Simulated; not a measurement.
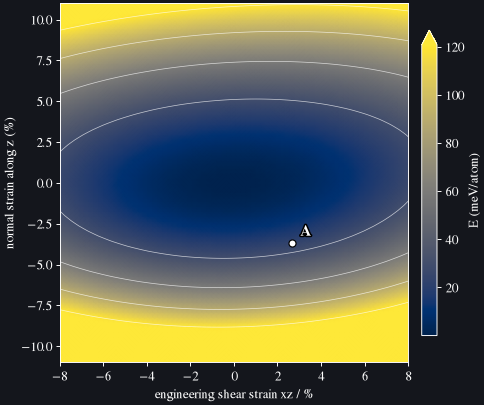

SbO₂ (C2/c, No. 15; 12 atoms in the cell). The energy is mapped over two homogeneous strains. Coordinates scanned: (1) engineering shear strain xz; (2) normal strain along z. Nothing is relaxed (fractional coordinates fixed). Grid: 7 × 7 points. Points are written as (first, second). Energies: meV/atom, counted from the lowest grid point. These are results of DFT LDA, scalar-relativistic, plane waves, PAW, not measurements. Settings: cutoff 520 eV, k-mesh 6×6×6, gaussian smearing 0.05 eV, no spin polarisation.

The picture shows a smooth colour map with a few white contour lines, one colour for all values above the top of the scale, the point A. Between grid points the surface is interpolated.

Q: Which way does the force act at A, and how strong is it?

A: A, at (2.7 %, −3.7 %), is not a stationary point. The computed force is 2.9 meV/atom for each 1 % towards smaller values of engineering shear strain xz and 11 meV/atom for each 1 % towards larger values of normal strain along z.

Timing: the run behind this (12 atoms in its input) took 9.5 min of wall time on 4 threads of Intel Xeon Platinum 8259CL (Skylake/Cascade Lake). The host was shared, so the time is rough. The program was a development build.
